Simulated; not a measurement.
# EuO (Fm-3m) in the unnamed code: a series of runs, part 2 of 2

The unnamed code. The steps go on from the part before.

## (3) Single point, PBE, collinear spin, ferromagnetic start, 15.99 Å³/atom (volume scaled by 0.94)

File input.yaml:

```yaml
crystal:
  lattice:
    - [0.0, 2.5194464923, 2.5194464923]
    - [2.5194464923, 0.0, 2.5194464923]
    - [2.5194464923, 2.5194464923, 0.0]
  atoms:
    - { symbol: Eu, position: [0.0, 0.0, 0.0], spin: 7.0 }
    - { symbol: O, position: [0.5, 0.5, 0.5] }
hamiltonian:
  xc: pbe
  pseudopotentials: { kind: paw, accuracy: stringent }
magnetization:
  spin_polarized: true
kpoints:
  mp_grid: { grid: [9, 9, 9] }
scf:
  occupations: { method: fermi_dirac, width: 0.05 }
output:
  forces: true
  stress: true
  eigenvalues: true
```

Potentials or basis: SSSP precision PAW.

Run with:

```
> dft run input.yaml --threads 2 --pin off --max-ram 5120MiB --backend cpu --events-out ev --progress --plain --runs-dir out
```

Standard output:

```text
Warning: the checks of this Eu dataset prove no rule for summing its radial tables, as where they were carried onto another mesh than they were made on, and Gregory's rule is taken, under which a leading mesh point left out moves its sums only by what lay on the interval it spanned. That does not make them correct, and they differ from Quantum ESPRESSO's on this file; a re-export a fraction of a mesh step off can move them. hamiltonian.pseudopotentials.radial_quadrature: simpson_from_first_knot sums it by `pw.x`'s rule; on a PAW file no value gives `pw.x`'s numbers. What more to know: hamiltonian.pseudopotentials.radial_quadrature, in the input reference
Warning: The stringent table, which hamiltonian.pseudopotentials names, holds the potential of the library's standard table for Eu, O (one content_sha256, or a second file that the publisher made of the same generator input, which states another). The run takes no other species from the library, so that hamiltonian.pseudopotentials.accuracy: standard would change no potential of it. For O the stringent table recommends other cutoffs, which a deck that states both cutoffs itself does not take, and that is all that sets it apart from standard there. The deck needs no change, but a comparison with a run at hamiltonian.pseudopotentials.accuracy: standard does not test the potential of Eu, O. With hamiltonian.pseudopotentials.accuracy and source left out a run reads another potential of Eu, O, from this project's own files. To test it, run on another potential, such as that of hamiltonian.pseudopotentials: {kind: paw}
Warning: RAYON_NUM_THREADS=2 ignored (pool sized by the plan → 2); use --threads N
Engine: dft, x86_64-unknown-linux-gnu
Pseudopotentials: kind: paw
Pseudopotential: Eu, paw, valence charge 17, recommended cutoff 544.227725 eV (normal), Eu.paw
Pseudopotential: O, paw, valence charge 6, recommended cutoff 1020.426984 eV (normal), O.paw
Functional definition: PBE
  parameter kappa = 0.804
  parameter beta = 0.06672455060314922
  exchange = pbe_x(kappa = kappa, mu = beta*pi^2/3)
  correlation = pbe_c(beta = beta)
Crystal: 2 atoms, lattice volume = 31.985 Å³
Basis set: ecut = 1020.426984 eV, 2421 PW (Γ), exchange–correlation on 120×120×120 points (8 copies of the dense FFT grid, shifted against one another)
Bands: 19, of which v1, the nominal top of the filled ones, is band 12 counted from 1 (11 counted from 0)
Symmetry: 48 space group operations
Space group: Fm-3m (ITA 225), of the structure as read, at distance tolerance 3.2e-5 Å
Magnetic group: BNS 225.116 (UNI 1618), of the structure as read, at distance tolerance 3.2e-5 Å
k-points: 35 of 729
Non-local potential: Eu, projectors of the file, l = 0: 2, l = 1: 2, l = 2: 2, l = 3: 2
Non-local potential: O, projectors of the file, l = 0: 2, l = 1: 2
PAW form: compensated (Kresse and Joubert's): semilocal exchange-correlation on the pseudo side sees the compensation charge
PAW one-centre angular grid: Eu, 590 points (default); XC on 96 Gauss nodes
PAW one-centre angular grid: O, 110 points (default); XC on 64 Gauss nodes
Initial density: superposition of atomic densities (chi_scale 0.1, normalization cell)
Starting moments: Σ|m| = 7 μB on 1 of 2 sites
Initial wavefunctions: pseudopotential atomic-orbital guess
Functional: x = pbe(κ = 0.804, μ = 0.2195149727645171), c = pbe(β = 0.06672455060314922)
SCF iter   1: F=—  HF=-9312.218973 eV  |F-HF|=—  |Δ(HF+E_count)|=         —  Δρ=6.37e-2 (↑6.27e-2 ↓6.37e-2)  dr2=5.16e0  dr2_m=1.57e-1  M=6.699 μB ∫|m|=6.774 μB  β_m=0.30  ethr=3.10e-3  ⟨swp⟩=7.7  Hψ=8156  notcnv=0
Mixer restart at iter 1: flushing history
preconditioner: auto → Kerker (q_TF=auto, 2.582 Å⁻¹)  [metal: Δε(μ)=0.021 eV  Ē_g=13.732 eV  σ=0.050 eV  W_gap=0.10  n_scr=14 (ndim 8)  ℏωp=30.1 eV  f_vac=0.000  D(μ)=5.57/eV (n_scr^D=112)]
spin=Collinear: Kerker preconditioning applied to the charge; magnetization (m = ρ↑ − ρ↓) channel mixes plain (no charge-response kernel on spin).
SCF iter   2: F=—  HF=-9311.608615 eV  |F-HF|=—  |Δ(HF+E_count)|=   6.10e-1  Δρ=3.23e-2 (↑3.23e-2 ↓3.05e-2)  dr2=1.22e0  dr2_m=9.08e-2  M=6.683 μB ∫|m|=6.794 μB  β_m=0.44  ethr=3.10e-3  ⟨swp⟩=2.5  Hψ=2917  notcnv=0  defer=87
SCF iter   3: F=—  HF=-9311.992399 eV  |F-HF|=—  |Δ(HF+E_count)|=   3.84e-1  Δρ=1.87e-2 (↑1.87e-2 ↓1.33e-2)  dr2=1.68e-1  dr2_m=2.48e-2  M=6.729 μB ∫|m|=6.874 μB  β_m=0.72  ethr=3.10e-3  ⟨swp⟩=3.4  Hψ=2648  notcnv=0  defer=87
SCF iter   4: F=—  HF=-9312.520392 eV  |F-HF|=—  |Δ(HF+E_count)|=         —  Δρ=8.29e-3 (↑8.29e-3 ↓3.69e-3)  dr2=4.78e-2  dr2_m=3.78e-3  M=6.821 μB ∫|m|=6.994 μB  β_m=0.72  ethr=7.31e-4  ⟨swp⟩=4.6  Hψ=3768  notcnv=0  defer=257
Mixer restart at iter 4: flushing history
SCF iter   5: F=—  HF=-9312.574111 eV  |F-HF|=—  |Δ(HF+E_count)|=   5.37e-2  Δρ=4.25e-3 (↑4.25e-3 ↓2.34e-3)  dr2=1.60e-2  dr2_m=7.17e-4  M=6.844 μB ∫|m|=7.021 μB  β_m=0.86  ethr=2.08e-4  ⟨swp⟩=3.4  Hψ=3074  notcnv=0  defer=85
SCF iter   6: F=—  HF=-9312.604222 eV  |F-HF|=—  |Δ(HF+E_count)|=   3.01e-2  Δρ=3.86e-3 (↑3.86e-3 ↓1.82e-3)  dr2=9.48e-3  dr2_m=9.47e-4  M=6.884 μB ∫|m|=7.065 μB  β_m=0.74  ethr=6.97e-5  ⟨swp⟩=2.9  Hψ=2735  notcnv=0  defer=82
SCF iter   7: F=—  HF=-9312.613340 eV  |F-HF|=—  |Δ(HF+E_count)|=   9.12e-3  Δρ=1.36e-3 (↑1.36e-3 ↓8.16e-4)  dr2=7.12e-4  dr2_m=8.12e-5  M=6.917 μB ∫|m|=7.102 μB  β_m=0.69  ethr=4.12e-5  ⟨swp⟩=3.2  Hψ=3228  notcnv=0  defer=83
SCF iter   8: F=—  HF=-9312.613808 eV  |F-HF|=—  |Δ(HF+E_count)|=   4.68e-4  Δρ=4.37e-4 (↑4.37e-4 ↓4.16e-4)  dr2=9.70e-5  dr2_m=1.40e-5  M=6.920 μB ∫|m|=7.107 μB  β_m=0.85  ethr=3.09e-6  ⟨swp⟩=2.1  Hψ=2130  notcnv=0  defer=82
SCF iter   9: F=—  HF=-9312.614163 eV  |F-HF|=—  |Δ(HF+E_count)|=   3.54e-4  Δρ=1.37e-4 (↑1.16e-4 ↓1.37e-4)  dr2=1.25e-5  dr2_m=2.46e-6  M=6.924 μB ∫|m|=7.113 μB  β_m=0.92  ethr=4.22e-7  ⟨swp⟩=2.1  Hψ=2303  notcnv=0  defer=82
SCF iter  10: F=—  HF=-9312.614186 eV  |F-HF|=—  |Δ(HF+E_count)|=   2.30e-5  Δρ=6.80e-5 (↑6.80e-5 ↓1.55e-5)  dr2=1.20e-6  dr2_m=3.85e-7  M=6.924 μB ∫|m|=7.114 μB  β_m=0.96  ethr=5.44e-8  ⟨swp⟩=2.0  Hψ=2155  notcnv=0  defer=82
SCF iter  11: F=—  HF=-9312.614188 eV  |F-HF|=—  |Δ(HF+E_count)|=   2.43e-6  Δρ=1.57e-5 (↑1.57e-5 ↓4.13e-6)  dr2=6.66e-8  dr2_m=2.25e-8  M=6.924 μB ∫|m|=7.114 μB  β_m=0.98  ethr=5.20e-9  ⟨swp⟩=2.1  Hψ=2162  notcnv=0  defer=82
SCF iter  12: F=-9312.614188 eV  HF=-9312.614188 eV  |F-HF|=4.12e-8  |Δ(HF+E_count)|=   1.30e-7  Δρ=9.45e-6 (↑9.45e-6 ↓2.41e-6)  dr2=2.86e-8  dr2_m=6.95e-9  M=6.924 μB ∫|m|=7.115 μB  ethr=2.89e-10  ⟨swp⟩=7.7  Hψ=7555  notcnv=0
SCF 1 converged in 12 iterations: F = -9312.614188 eV  dr2 = 2.86e-8
SCF converged after 12 iterations
Magnetization: 6.9239 μB (14.9620 up, 8.0380 down)
Absolute magnetization: 7.1146 μB (∫|ρ↑−ρ↓|, with the PAW one-centre terms)
Spin contamination: 0.0168 ħ² per cell (⟨S²⟩ above its minimum at these occupations)
Per-site moments (μB) at R_I (Å): [(6.52812922258611, 1.03927167807375), (-0.077388286634893, 1.03927167807375)]
Free energy (F): -9312.614188 eV
Harris-Foulkes:  -9312.614188 eV  (|F-HF|=4.12e-8)
Internal energy: -9312.600613 eV  (E = F + TS)
E sigma→0 (E₀):  -9312.607401 eV
Entropy (-TS):   -0.013576 eV (-6.788 meV/atom)
Fermi energy:    15.284104 eV
--- Per-component energies (eV) ---
  E_band       = 85.821888
  E_kinetic    = 483.778674
  E_local      = -2047.371394  (includes V_loc(G=0)·N_el)
  E_nonlocal   = 740.268889
  E_hartree    = 697.046757
  E_xc         = -392.796288
  E_vxc        = -506.806536  (∫ρ·V_xc dr)
  E_paw        = -6346.784827  (= ΣΔE_a)
  E_vpaw       = 21.866946  (= ΣTr[D̂ρ^β])
  E_aug_tail   = 0.000029  (compensation charges beyond the density's cutoff)
  E_ewald      = -2446.742452
  E_smearing   = -0.013576  (= −TS)
  E_closure    = -0.000000  (closes the sum)
  Σ components = -9312.614188   (vs F -9312.614188, Δ=0.00e0)
--- Forces (eV/Å), atoms counted from 1 ---
  atom   1  Eu    -0.00000000     0.00000000    -0.00000000
  atom   2  O      0.00000000    -0.00000000     0.00000000
  max |Σ_I F_I| component: 3.37e-29 eV/Å
--- Stress (GPa, compression-positive) ---
        1.420882       0.000000      -0.000000
        0.000000       1.420882       0.000000
        0.000000       0.000000       1.420882
  P = ⅓ Tr σ = 1.4209 GPa (14.209 kbar)
--- Band table (eV; the first three rows and the last of 70) ---
  k-point 0 ↑: bands = ["-26.4319", "-4.7428", "-4.7428", "-4.7428", "-3.7638", "11.1770", "11.1770", "11.1770", "14.5265", "14.9981", "14.9981", "14.9981", "15.0708", "15.3511", "15.3511", "15.3511", "16.7591", "16.7591", "16.7591"]
  k-point 1 ↑: bands = ["-26.4181", "-5.2066", "-4.7549", "-4.7549", "-3.3339", "10.7789", "11.0198", "11.0198", "14.5045", "14.9391", "14.9391", "14.9993", "15.1747", "15.2556", "15.2556", "15.7673", "16.8389", "17.0822", "17.0822"]
  k-point 2 ↑: bands = ["-26.3827", "-5.8878", "-4.7853", "-4.7853", "-2.7392", "9.9982", "10.6508", "10.6508", "14.4917", "14.8349", "14.8349", "15.0022", "15.0474", "15.1035", "15.1035", "17.0124", "17.1936", "17.8863", "17.8863"]
  k-point 34 ↓: bands = ["-23.2475", "-4.7178", "-3.2530", "-3.2408", "-1.7938", "10.1228", "11.0707", "11.1890", "17.0585", "18.0054", "19.3941", "19.4120", "19.5660", "19.6380", "19.6417", "20.0399", "20.2022", "20.8736", "23.3538"]
```

It took 2.4 s on 2 threads of AMD EPYC 9B45 (Zen 5), shared host; peak memory 0.71 GiB.

Results:

```
Free energy            : -9312.6142 eV
Pressure               : 1.4 GPa
Band gap on the k mesh : none (metal or under the smearing width)
Net moment             : 6.92 μB per cell
Absolute moment        : 7.11 μB per cell
Site moments           : Eu +6.53; O -0.08 μB
```

Caveat: spin-orbit coupling is left out, which moves the levels of the heavy elements; a cell with one magnetic atom can't hold antiferromagnetic order, which such compounds often take; without U or exact exchange the open f shell lies at the Fermi level, which spoils levels, moments and volumes.

## (4) Single point, PBE, collinear spin, ferromagnetic start, 16.33 Å³/atom (volume scaled by 0.96)

Changes to input.yaml since step 3:

```diff
@@ -2,5 +2,5 @@
   lattice:
-    - [0.0, 2.5194464923, 2.5194464923]
-    - [2.5194464923, 0.0, 2.5194464923]
-    - [2.5194464923, 2.5194464923, 0.0]
+    - [0.0, 2.5371896578, 2.5371896578]
+    - [2.5371896578, 0.0, 2.5371896578]
+    - [2.5371896578, 2.5371896578, 0.0]
   atoms:
```

Run with:

```
> dft run input.yaml --threads 2 --pin off --max-ram 5120MiB --backend cpu --events-out ev --progress --plain --runs-dir out
```

Run time: 2.5 s. Hardware: 2 threads of AMD EPYC 9B45 (Zen 5), shared host; peak memory 0.72 GiB.

It converged, with:

```yaml
Free_energy: -9312.6157 eV
Pressure: -0.7 GPa
Band_gap_on_the_k_mesh: none (metal or under the smearing width)
Net_moment: 6.94 μB per cell
Absolute_moment: 7.13 μB per cell
Site_moments: Eu +6.55; O -0.08 μB
```

Caveat: spin-orbit coupling is left out, which moves the levels of the heavy elements; a cell with one magnetic atom can't hold antiferromagnetic order, which such compounds often take; without U or exact exchange the open f shell lies at the Fermi level, which spoils levels, moments and volumes.

## (5) Single point, PBE, collinear spin, ferromagnetic start, 16.67 Å³/atom (volume scaled by 0.98)

Changes to input.yaml since step 4:

```diff
@@ -2,5 +2,5 @@
   lattice:
-    - [0.0, 2.5371896578, 2.5371896578]
-    - [2.5371896578, 0.0, 2.5371896578]
-    - [2.5371896578, 2.5371896578, 0.0]
+    - [0.0, 2.5546880705, 2.5546880705]
+    - [2.5546880705, 0.0, 2.5546880705]
+    - [2.5546880705, 2.5546880705, 0.0]
   atoms:
```

Run with:

```
> dft run input.yaml --threads 2 --pin off --max-ram 5120MiB --backend cpu --events-out ev --progress --plain --runs-dir out
```

Run time: 2.6 s. Hardware: 2 threads of AMD EPYC 9B45 (Zen 5), shared host; peak memory 0.73 GiB.

The run converged. Its results:

```yaml
Free_energy: -9312.6086 eV
Pressure: -2.6 GPa
Band_gap_on_the_k_mesh: none (metal or under the smearing width)
Net_moment: 6.95 μB per cell
Absolute_moment: 7.15 μB per cell
Site_moments: Eu +6.56; O -0.08 μB
```

Caveat: spin-orbit coupling is left out, which moves the levels of the heavy elements; a cell with one magnetic atom can't hold antiferromagnetic order, which such compounds often take; without U or exact exchange the open f shell lies at the Fermi level, which spoils levels, moments and volumes.

## (6) Single point, PBE, collinear spin, ferromagnetic start, 17.01 Å³/atom

Changes to input.yaml since step 5:

```diff
@@ -2,5 +2,5 @@
   lattice:
-    - [0.0, 2.5546880705, 2.5546880705]
-    - [2.5546880705, 0.0, 2.5546880705]
-    - [2.5546880705, 2.5546880705, 0.0]
+    - [0.0, 2.57195, 2.57195]
+    - [2.57195, 0.0, 2.57195]
+    - [2.57195, 2.57195, 0.0]
   atoms:
```

Potentials or basis: SSSP precision PAW.

Run with:

```
> dft run input.yaml --threads 2 --pin off --max-ram 5120MiB --backend cpu --events-out ev --progress --plain --runs-dir out
```

It took 2.6 s on 2 threads of AMD EPYC 9B45 (Zen 5), shared host; peak memory 0.72 GiB.

Results (log left out):

```yaml
Free_energy: -9312.5940 eV
Pressure: -4.3 GPa
Band_gap_on_the_k_mesh: none (metal or under the smearing width)
Net_moment: 6.96 μB per cell
Absolute_moment: 7.16 μB per cell
Site_moments: Eu +6.58; O -0.08 μB
```

Caveat: spin-orbit coupling is left out, which moves the levels of the heavy elements; a cell with one magnetic atom can't hold antiferromagnetic order, which such compounds often take; without U or exact exchange the open f shell lies at the Fermi level, which spoils levels, moments and volumes.

## (7) Single point, PBE, collinear spin, ferromagnetic start, 17.35 Å³/atom (volume scaled by 1.02)

Changes to input.yaml since step 6:

```diff
@@ -2,5 +2,5 @@
   lattice:
-    - [0.0, 2.57195, 2.57195]
-    - [2.57195, 0.0, 2.57195]
-    - [2.57195, 2.57195, 0.0]
+    - [0.0, 2.5889832779, 2.5889832779]
+    - [2.5889832779, 0.0, 2.5889832779]
+    - [2.5889832779, 2.5889832779, 0.0]
   atoms:
```

Run with:

```
> dft run input.yaml --threads 2 --pin off --max-ram 5120MiB --backend cpu --events-out ev --progress --plain --runs-dir out
```

It took 2.9 s on 2 threads of AMD EPYC 9B45 (Zen 5), shared host; peak memory 0.78 GiB.

The run converged. Its results:

| Item | Value |
| --- | --- |
| Free energy | -9312.5727 eV |
| Pressure | -5.7 GPa |
| Band gap on the k mesh | none (metal or under the smearing width) |
| Net moment | 6.97 μB per cell |
| Absolute moment | 7.17 μB per cell |
| Site moments | Eu +6.59; O -0.08 μB |

Caveat: spin-orbit coupling is left out, which moves the levels of the heavy elements; a cell with one magnetic atom can't hold antiferromagnetic order, which such compounds often take; without U or exact exchange the open f shell lies at the Fermi level, which spoils levels, moments and volumes.

## (8) Single point, PBE, collinear spin, ferromagnetic start, 17.69 Å³/atom (volume scaled by 1.04)

Changes to input.yaml since step 7:

```diff
@@ -2,5 +2,5 @@
   lattice:
-    - [0.0, 2.5889832779, 2.5889832779]
-    - [2.5889832779, 0.0, 2.5889832779]
-    - [2.5889832779, 2.5889832779, 0.0]
+    - [0.0, 2.6057953287, 2.6057953287]
+    - [2.6057953287, 0.0, 2.6057953287]
+    - [2.6057953287, 2.6057953287, 0.0]
   atoms:
```

Run with:

```
> dft run input.yaml --threads 2 --pin off --max-ram 5120MiB --backend cpu --events-out ev --progress --plain --runs-dir out
```

Wall time 2.8 s (2 threads of AMD EPYC 9B45 (Zen 5), shared host); peak memory 0.79 GiB.

Results (log left out):

| Quantity | Value |
| --- | --- |
| Free energy | -9312.5456 eV |
| Pressure | -7.0 GPa |
| Band gap on the k mesh | none (metal or under the smearing width) |
| Net moment | 6.98 μB per cell |
| Absolute moment | 7.18 μB per cell |
| Site moments | Eu +6.61; O -0.08 μB |

Caveat: spin-orbit coupling is left out, which moves the levels of the heavy elements; a cell with one magnetic atom can't hold antiferromagnetic order, which such compounds often take; without U or exact exchange the open f shell lies at the Fermi level, which spoils levels, moments and volumes.

## (9) Single point, PBE, collinear spin, ferromagnetic start, 18.03 Å³/atom (volume scaled by 1.06)

Changes to input.yaml since step 8:

```diff
@@ -2,5 +2,5 @@
   lattice:
-    - [0.0, 2.6057953287, 2.6057953287]
-    - [2.6057953287, 0.0, 2.6057953287]
-    - [2.6057953287, 2.6057953287, 0.0]
+    - [0.0, 2.6223931986, 2.6223931986]
+    - [2.6223931986, 0.0, 2.6223931986]
+    - [2.6223931986, 2.6223931986, 0.0]
   atoms:
```

Potentials or basis: SSSP precision PAW.

Run with:

```
> dft run input.yaml --threads 2 --pin off --max-ram 5120MiB --backend cpu --events-out ev --progress --plain --runs-dir out
```

Wall time 2.7 s (2 threads of AMD EPYC 9B45 (Zen 5), shared host); peak memory 0.79 GiB.

It converged, with:

- Free energy: -9312.5133 eV
- Pressure: -8.2 GPa
- Band gap on the k mesh: none (metal or under the smearing width)
- Net moment: 6.98 μB per cell
- Absolute moment: 7.18 μB per cell
- Site moments: Eu +6.62; O -0.08 μB

Caveat: spin-orbit coupling is left out, which moves the levels of the heavy elements; a cell with one magnetic atom can't hold antiferromagnetic order, which such compounds often take; without U or exact exchange the open f shell lies at the Fermi level, which spoils levels, moments and volumes.

## (10) Equation of state, PBE, collinear spin, ferromagnetic start

This step only gathers the single runs of the series.

Results:

```
Equilibrium volume                      : 16.22 Å³/atom
Bulk modulus                            : 100 GPa
Pressure derivative of the bulk modulus : 4.9
```

Energy against volume, from the lowest point:
| volume (Å³/atom) | energy (meV/atom) |
| --- | --- |
| 15.992 | 0.74 |
| 16.333 | 0.00 |
| 16.673 | 3.52 |
| 17.013 | 10.82 |
| 17.354 | 21.46 |
| 17.694 | 35.03 |
| 18.034 | 51.20 |

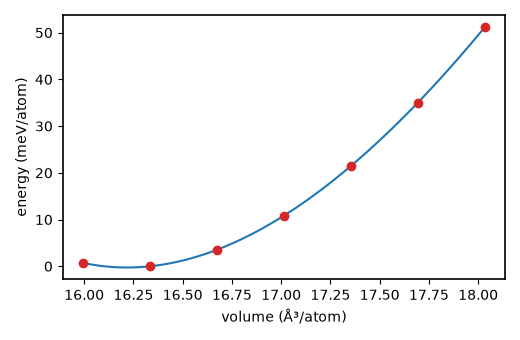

E(V) and its fit.

Caveat: spin-orbit coupling is left out, which moves the levels of the heavy elements; without U or exact exchange the open f shell lies at the Fermi level, which spoils levels, moments and volumes. The state reached can hang on the start; a lower one may exist.
